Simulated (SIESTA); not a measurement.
**Energy of SnO along an even scaling of the cell**

System: SnO (P4/nmm, 4 atoms in the cell).
Method: Kohn-Sham DFT of a periodic cell, PBEsol, PseudoDojo 0.4 standard, converted to PSML, no spin polarisation (SIESTA 5.4.2).

The 7 runs differ only in the geometry, by an even scaling of the cell at fixed fractional positions. The structure derives from a Materials Project entry.

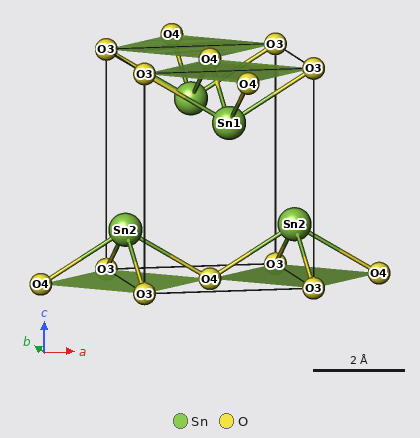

Figure 1. The structure of run 4 (polyhedral view of the cell of the calculation, seen slightly off an axis; polyhedra are completed across the faces of the cell; atoms are numbered from 1 in the order of the input). An atom can appear more than once, as a periodic image.

**Input of run 4**
```
SystemName                      SnO
SystemLabel                     SnO
NumberOfSpecies                 2
NumberOfAtoms                   4
%block ChemicalSpeciesLabel
  1  50 Sn
  2   8 O
%endblock ChemicalSpeciesLabel

LatticeConstant                 1.0 Ang
%block LatticeVectors
     3.8136952200     0.0000000000     0.0000000000
     0.0000000000     3.8136952200     0.0000000000
     0.0000000000     0.0000000000     4.8869133000
%endblock LatticeVectors
AtomicCoordinatesFormat         Fractional
%block AtomicCoordinatesAndAtomicSpecies
     0.5000000000     0.0000000000     0.7646261400  1  Sn
     0.0000000000     0.5000000000     0.2353738600  1  Sn
     0.0000000000     0.0000000000     0.0000000000  2  O
     0.5000000000     0.5000000000     0.0000000000  2  O
%endblock AtomicCoordinatesAndAtomicSpecies

%block kgrid.MonkhorstPack
    7   0   0  0.0
    0   7   0  0.0
    0   0   6  0.0
%endblock kgrid.MonkhorstPack
XC.Functional                   GGA
XC.Authors                      PBEsol
PAO.BasisSize                   DZP
PAO.EnergyShift                 0.003 Ry
Mesh.Cutoff                     800 Ry
OccupationFunction              FD
ElectronicTemperature           0.05 eV
MaxSCFIterations                120
SCF.MustConverge                false
SCF.Mixer.Method                Pulay
SCF.Mixer.Weight                0.25
SCF.Mixer.History               8
SCF.DM.Tolerance                5.0e-05
SCF.H.Tolerance                 1.0e-03 eV
WriteForces                     true
Charge.Mulliken                 end
Charge.Hirshfeld                end
Charge.Voronoi                  end
SaveRho                         true
SaveElectrostaticPotential      true
%block PAO.Basis
  Sn 4
  n=5 0 2
    6.406 0.000
  n=5 1 2
    8.599 0.000
  n=4 2 2
    3.767 0.000
  n=5 2 1
    8.599
%endblock PAO.Basis
```

Command:
```bash
siesta SnO.fdf > SnO.out 2>&1
```

Lattice vectors (Å) and fractional positions of run 4:
```
   3.813695    0.000000    0.000000
   0.000000    3.813695    0.000000
   0.000000    0.000000    4.886913
Sn  0.500000  0.000000  0.764626
Sn  0.000000  0.500000  0.235374
O   0.000000  0.000000  0.000000
O   0.500000  0.500000  0.000000
```

Run 2 has the same physical settings and fractional positions; its lattice vectors (Å) are:
```
   3.762152    0.000000    0.000000
   0.000000    3.762152    0.000000
   0.000000    0.000000    4.820866
```

**Results, with one run withheld**

| run | volume per atom (Å³) | free energy per atom, from the lowest run given (meV) | pressure (GPa) | gap on the mesh (eV) |
| --- | --- | --- | --- | --- |
| 1 | 16.703 | 43.05 | 9.92 | 0.13 |
| 2 | 17.058 | ? | ? | ? |
| 3 | 17.414 | 11.09 | 4.66 | 0.29 |
| 4 | 17.769 | 3.25 | 2.46 | 0.36 |
| 5 | 18.125 | 0.00 | 0.48 | 0.42 |
| 6 | 18.480 | 1.07 | −1.40 | 0.48 |
| 7 | 18.835 | 5.95 | −2.93 | 0.54 |

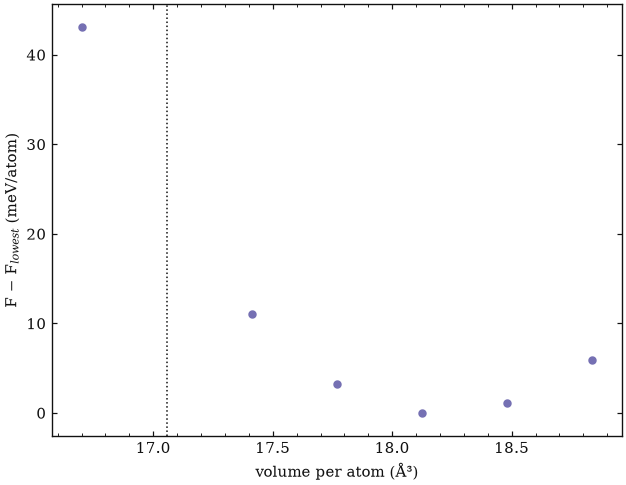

Figure 2. Free energy per atom of the runs given; the dotted line marks run 2.

Fit the runs given and predict run 2.

A cubic polynomial in V^(−2/3) (the Birch–Murnaghan form), fitted to the 6 runs given, misses them by at most 0.03 meV per atom. With x = V^(−2/3) − 0.14633 Å⁻², it reads F = 1.9145 + 2174.6 x + 5.8757e+05 x² + 3.0343e+05 x³ (meV per atom). At run 2 it gives 24.22 meV per atom, and the run itself gives 24.17. The slope of the fit gives a pressure −dF/dV of 7.16 GPa there, and the run prints 7.19 GPa. The fit has its minimum at 18.210 Å³ per atom, where V d²F/dV² gives 95.6 GPa. Cell shape and fractional positions are held, so this is the stiffness under even scaling; the relaxed bulk modulus wasn't computed and can be far lower in a crystal of layers, chains or molecules like this one. The gap on the mesh goes, without turning, from 0.13 eV in run 1 to 0.54 eV in run 7; run 2 has 0.21 eV. These are gaps of this functional on this mesh, which can miss the band edges; they aren't the measured gap.

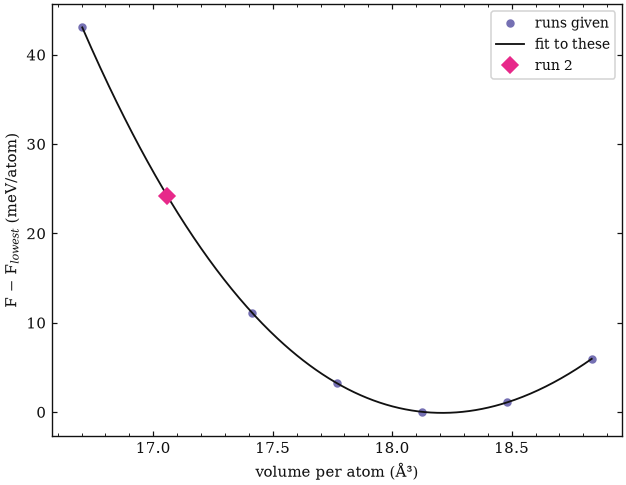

Figure 3. The fit and the withheld run.

**Some lines of the output (run 2)**
```
[...]
outcell: Cell volume (Ang**3)        :     68.2335
stepf: Fermi-Dirac step function
siesta: Etot    =     -5170.430948
siesta: FreeEng =     -5170.430955
        iscf     Eharris(eV)        E_KS(eV)     FreeEng(eV)     dDmax    Ef(eV) dHmax(eV)
siesta: E_KS(eV) =            -5176.0155
siesta: E_KS - E_eggbox =     -5176.0155
siesta: Etot    =     -5176.015461
siesta: FreeEng =     -5176.016739
siesta:         Fermi =      -4.279238
siesta: Cell volume =         68.233529 Ang**3
    Orbital volume contribution        =           3.484578 eV
```

Notes: Points of doubt noted for this run: mulliken charges of long orbitals. With a small basis of atomic orbitals these values can differ much from converged plane-wave results.

Cost: 7 timed runs behind this (PBEsol single point; inputs of 4 atoms) needed 71 to 86 s of wall time each (median 77 s), on one thread of Intel Xeon 6975P-C (Granite Rapids). The hosts were shared with other jobs, which can slow a run.
